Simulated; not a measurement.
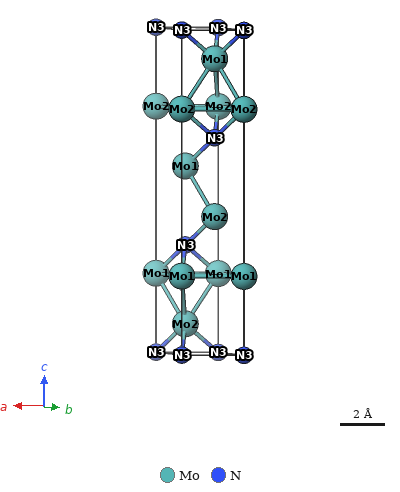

Figure 1. The structure (ball-and-stick view of the cell 3 times as large as that of the calculation, set on its symmetry axes, seen at an oblique angle; atoms are numbered from 1 in the order of the input). An atom can appear more than once, as a periodic image.

# Two runs on Mo₂N

System: Mo₂N (3 atoms in the cell).
Method of run 1: DFT r2SCAN, scalar-relativistic, plane waves, PAW, spin-polarised.

The structure derives from a Materials Project entry. Text and figures count atoms from 1; the logs count them from 0 in places.

## The input, run 1
```yaml
crystal:
  lattice:
    - [1.4407811828, 0.8318354038, 5.0020960731]
    - [-1.4407811828, 0.8318354038, 5.0020960731]
    - [0.0, -1.6636708075, 5.0020960731]
  atoms:
    - { symbol: Mo, position: [0.24289148, 0.24289148, 0.24289148], spin: 1.0 }
    - { symbol: Mo, position: [0.75710852, 0.75710852, 0.75710852], spin: 1.0 }
    - { symbol: "N", position: [0.0, 0.0, 0.0] }
basis:
  ecutwfc: 500
kpoints:
  mp_grid: { grid: [6, 6, 6] }
hamiltonian:
  xc: r2scan
scf:
  occupations: { method: gaussian, width: 0.1 }
output:
  forces: true
  stress: true
  eigenvalues: true
  populations: true
magnetization:
  spin_polarized: true
```

Launched with:
```bash
dft run input.yaml --threads 1 --pin off --max-ram 2560MiB --backend cpu --events-out ev --progress --plain --runs-dir out
```

Hardware: 1 thread of Intel Xeon @ 2.50GHz (Skylake/Cascade Lake), 189 GiB of memory available, shared host.

## Output, shortened to warnings, some set-up lines, iterations and results (run 1)
```
WARN: the starting moments were not kept: the SCF closed with an absolute magnetisation of 1.3e-5 μB, where they sum to 2 μB in size (2 sites). That is at most 0.1 of that sum. Measured as dr2_m measures the in/out step, that magnetisation stands 3.4e-11 eV from none, at or under the dr2_threshold of 1.0e-7 eV: it is no larger than a step whose dr2_m would equal this threshold. The system may …
Basis set: ecut = 500 eV, 895 PW (Γ), FFT grids on a1−a3, a2−a3, a3, exchange–correlation on 96×96×160 points (64 copies of the dense FFT grid, shifted against one another)
Symmetry: 12 space group operations
k-points: 32 of 216
Initial density: superposition of atomic densities (chi_scale 0.1, normalization cell, long waves kept (reshape's long-wave potential 0.07 eV rms))
[...]
SCF iter   1: F=—  HF=-10322.027173 eV  |F-HF|=—  |Δ(HF+E_count)|=         —  Δρ=6.59e-2 (↑6.59e-2 ↓5.08e-2)  dr2=5.45e0  dr2_τ=1.29e-1  dr2_m=1.13e-1  M=0.974 μB ∫|m|=1.039 …
SCF iter   2: F=—  HF=-10321.186606 eV  |F-HF|=—  |Δ(HF+E_count)|=   8.41e-1  Δρ=4.38e-2 (↑4.38e-2 ↓3.37e-2)  dr2=2.46e0  dr2_τ=1.88e-2  dr2_m=5.27e-2  M=0.680 μB ∫|m|=0.793 …
SCF iter   3: F=—  HF=-10320.870185 eV  |F-HF|=—  |Δ(HF+E_count)|=   3.16e-1  Δρ=1.91e-2 (↑1.91e-2 ↓1.71e-2)  dr2=6.89e-1  dr2_τ=4.13e-3  dr2_m=4.97e-3  M=0.335 μB ∫|m|=0.476 …
SCF iter   4: F=—  HF=-10320.904911 eV  |F-HF|=—  |Δ(HF+E_count)|=   3.47e-2  Δρ=1.13e-2 (↑1.09e-2 ↓1.13e-2)  dr2=3.27e-1  dr2_τ=1.65e-3  dr2_m=3.31e-4  M=0.263 μB ∫|m|=0.361 …
SCF iter   5: F=—  HF=-10320.938599 eV  |F-HF|=—  |Δ(HF+E_count)|=   3.37e-2  Δρ=4.39e-3 (↑4.39e-3 ↓4.17e-3)  dr2=2.59e-2  dr2_τ=7.14e-4  dr2_m=1.65e-3  M=0.075 μB ∫|m|=0.117 …
[... 14 lines ...]
SCF iter  20: F=—  HF=-10320.941070 eV  |F-HF|=—  |Δ(HF+E_count)|=  3.64e-12  Δρ=9.38e-7 (↑9.21e-7 ↓9.38e-7)  dr2=1.57e-12  dr2_τ=3.52e-11  dr2_m=2.85e-10  M=0.000 μB …
SCF iter  21: F=—  HF=-10320.941070 eV  |F-HF|=—  |Δ(HF+E_count)|=  6.58e-10  Δρ=7.28e-7 (↑7.11e-7 ↓7.28e-7)  dr2=1.06e-12  dr2_τ=2.13e-11  dr2_m=1.71e-10  M=0.000 μB …
SCF iter  22: F=—  HF=-10320.941070 eV  |F-HF|=—  |Δ(HF+E_count)|=  7.09e-10  Δρ=3.90e-7 (↑3.71e-7 ↓3.90e-7)  dr2=1.44e-12  dr2_τ=5.77e-12  dr2_m=4.74e-11  M=0.000 μB …
SCF iter  23: F=-10320.941070 eV  HF=-10320.941070 eV  |F-HF|=2.91e-11  |Δ(HF+E_count)|=  2.18e-10  Δρ=1.63e-7 (↑1.47e-7 ↓1.63e-7)  dr2=1.42e-12  dr2_τ=9.58e-13  …
SCF 1 converged in 23 iterations: F = -10320.941070 eV  dr2 = 1.42e-12
WARN: the starting moments were not kept: the SCF closed with an absolute magnetisation of 1.3e-5 μB, where they sum to 2 μB in size (2 sites). That is at most 0.1 of that sum. Measured as dr2_m measures the in/out step, that magnetisation stands 3.4e-11 eV from none, at or under the dr2_threshold …
this state was not tested for a lower state beside it, because the mixer in use, unlike msr1, does not test its closes by its own steps (another_mixer; see scf.mixing.algorithm and scf.lower_state_search)
SCF converged after 23 iterations
Magnetization: 0.0000 μB (16.5000 up, 16.5000 down)
Absolute magnetization: 0.0000 μB (∫|ρ↑−ρ↓|, with the PAW one-centre terms)
Spin contamination: 0.0000 ħ² per cell (⟨S²⟩ above its minimum at these occupations)
Per-site moments (μB) at R_I (Å): [(3.983759444247319e-6, 0.8856542097198811), (3.983759444294347e-6, 0.8856542097198807), (-5.804913074135332e-7, 0.8856542097198807)]
Free energy (F): -10320.941070 eV
Harris-Foulkes:  -10320.941070 eV  (|F-HF|=2.91e-11)
Internal energy: -10320.931618 eV  (E = F + TS)
E sigma→0 (E₀):  -10320.936344 eV
Entropy (-TS):   -0.009452 eV (-3.151 meV/atom)
Fermi energy:    20.673057 eV
--- Per-component energies (eV) ---
  E_band       = -104.952607
  E_kinetic    = 1013.095066
[...]
```

The input of run 2 differs as follows (lines with − go, lines with + come):
```diff
-    - { symbol: Mo, position: [0.24289148, 0.24289148, 0.24289148], spin: 1.0 }
-    - { symbol: Mo, position: [0.75710852, 0.75710852, 0.75710852], spin: 1.0 }
+    - { symbol: Mo, position: [0.24289148, 0.24289148, 0.24289148] }
+    - { symbol: Mo, position: [0.75710852, 0.75710852, 0.75710852] }
-  mp_grid: { grid: [6, 6, 6] }
+  mp_grid: { grid: [18, 18, 18] }
-magnetization:
-  spin_polarized: true
```

Predict how the results change.

With the same functional and potentials, run 2 lies 6.5 meV per atom higher (other lines of the input change too). The pressure goes from −1.11 to −0.94 GPa. The largest force goes from 0.094 to 0.013 eV/Å. The SCF takes 7 iterations against 23. The irreducible k-points go from 32 to 580. On the same kind of shared host run 2 took about 2.8 times as long. The two runs start from different initial densities, which also moves the count.

## Output, shortened to warnings, some set-up lines, iterations and results (run 2)
```
Basis set: ecut = 500 eV, 895 PW (Γ), FFT grids on a1−a3, a2−a3, a3, exchange–correlation on 96×96×160 points (64 copies of the dense FFT grid, shifted against one another)
Symmetry: 12 space group operations
k-points: 580 of 5832
Initial density: superposition of atomic densities (neutral atoms: chi_scale 0, normalization atom), corrected by the library's trained network
[...]
SCF iter   1: F=—  HF=-10320.850110 eV  |F-HF|=—  |Δ(HF+E_count)|=         —  Δρ=1.39e-2  dr2=4.74e-2  dr2_τ=1.20e-1  ethr=1.77e-3  ⟨swp⟩=5.3  Hψ=53996  notcnv=0
SCF iter   2: F=—  HF=-10320.917220 eV  |F-HF|=—  |Δ(HF+E_count)|=   6.71e-2  Δρ=8.49e-3  dr2=1.61e-2  dr2_τ=1.29e-3  ethr=1.44e-4  ⟨swp⟩=2.1  Hψ=23554  notcnv=0  defer=111
SCF iter   3: F=—  HF=-10320.921524 eV  |F-HF|=—  |Δ(HF+E_count)|=   4.30e-3  Δρ=3.30e-3  dr2=5.18e-3  dr2_τ=9.12e-4  ethr=4.87e-5  ⟨swp⟩=2.0  Hψ=17035  notcnv=0  defer=111
SCF iter   4: F=—  HF=-10320.921524 eV  |F-HF|=—  |Δ(HF+E_count)|=   3.72e-9  Δρ=8.62e-4  dr2=5.72e-4  dr2_τ=1.68e-5  ethr=1.57e-5  ⟨swp⟩=2.4  Hψ=15919  notcnv=0  defer=111
SCF iter   5: F=—  HF=-10320.921479 eV  |F-HF|=—  |Δ(HF+E_count)|=   4.47e-5  Δρ=2.77e-4  dr2=2.91e-5  dr2_τ=1.68e-6  ethr=1.73e-6  ⟨swp⟩=2.0  Hψ=16034  notcnv=0  defer=111
SCF iter   6: F=—  HF=-10320.921479 eV  |F-HF|=—  |Δ(HF+E_count)|=   3.82e-7  Δρ=5.43e-5  dr2=1.06e-6  dr2_τ=5.49e-8  ethr=8.82e-8  ⟨swp⟩=2.0  Hψ=17055  notcnv=0  defer=114
SCF iter   7: F=-10320.921479 eV  HF=-10320.921479 eV  |F-HF|=1.10e-8  |Δ(HF+E_count)|=   4.40e-7  Δρ=1.13e-5  dr2=3.84e-8  dr2_τ=1.70e-9  ethr=3.03e-10  ⟨swp⟩=4.1  Hψ=52597  …
SCF 1 converged in 7 iterations: F = -10320.921479 eV  dr2 = 3.84e-8
SCF converged after 7 iterations
Free energy (F): -10320.921479 eV
Harris-Foulkes:  -10320.921479 eV  (|F-HF|=1.10e-8)
Internal energy: -10320.912828 eV  (E = F + TS)
E sigma→0 (E₀):  -10320.917154 eV
Entropy (-TS):   -0.008651 eV (-2.884 meV/atom)
Fermi energy:    20.719255 eV
--- Per-component energies (eV) ---
  E_band       = -104.901504
  E_kinetic    = 1013.120345
  E_local      = -1669.971082  (includes V_loc(G=0)·N_el)
  E_nonlocal   = 329.170659
  E_hartree    = 544.769636
  E_xc         = -417.252873
  E_vxc        = -597.344559  (∫ρ·V_xc dr)
  E_paw        = -6562.829064  (= ΣΔE_a)
  E_vpaw       = -307.865460  (= ΣTr[D̂ρ^β])
  E_aug_tail   = 0.000021  (compensation charges beyond the density's cutoff)
  E_vtau       = 38.449824  (kinetic-family band-sum trace: ∫τ·v_τ [+ j·A + Jᵃ·Aᵃ] dr)
  E_ewald      = -3557.448498
  E_core_change = -0.471972  (= ΣΔE_core)
  E_smearing   = -0.008651  (= −TS)
  E_closure    = 0.000000  (closes the sum)
  Σ components = -10320.921479   (vs F -10320.921479, Δ=0.00e0)
--- Forces (eV/Å), atoms counted from 1 ---
  atom   1  Mo     0.00000000    -0.00000000    -0.01303451
  atom   2  Mo     0.00000000     0.00000000     0.01303451
  atom   3  N     -0.00000000     0.00000000     0.00000000
  max |Σ_I F_I| component: 1.73e-18 eV/Å
--- Stress (GPa, compression-positive) ---
       -0.752289       0.000000       0.000000
        0.000000      -0.752289      -0.000000
        0.000000      -0.000000      -1.317590
  P = ⅓ Tr σ = -0.9407 GPa (-9.407 kbar)
--- Löwdin populations: 3 sites ---
  site symbol       q [e]
     0     Mo     13.5890
     1     Mo     13.5890
     2      N      5.6555
  spilling = 0.005047 (of n_electrons = 33.000000)
```

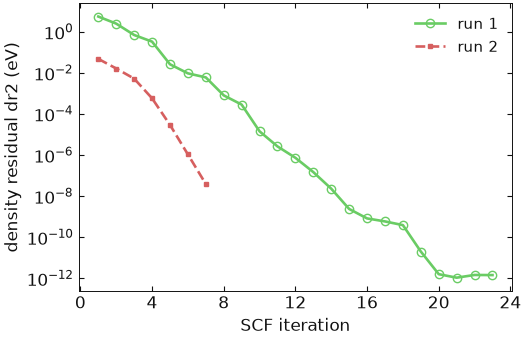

Figure 2. Convergence of the two runs: density residual dr2 against the SCF iteration. Run 1 takes 23 iterations in all, and run 2 takes 7.

## The two runs side by side

```tsv
quantity	run 1	run 2
outcome	converged	converged
free energy per atom (eV)	−3440.3137	−3440.3072
energy per atom, smearing taken to zero (eV)	−3440.3121	−3440.3057
gap on the mesh (eV)	0.00	0.00
net moment of the cell (μB)	0.00	–
absolute moment of the cell (μB)	0.00	–
pressure (GPa)	−1.11	−0.94
largest force (eV/Å)	0.094	0.013
SCF iterations	23	7
irreducible k-points	32	580
plane waves at Γ	895	895
wall time (shared host)	39 s	1.8 min
```

For run 1: The electronic state found may not be the lowest one. Warnings: starting moments were lost or changed; no lower state was ruled out. For run 2: The cell holds an odd number of electrons but the run has no spin polarisation.
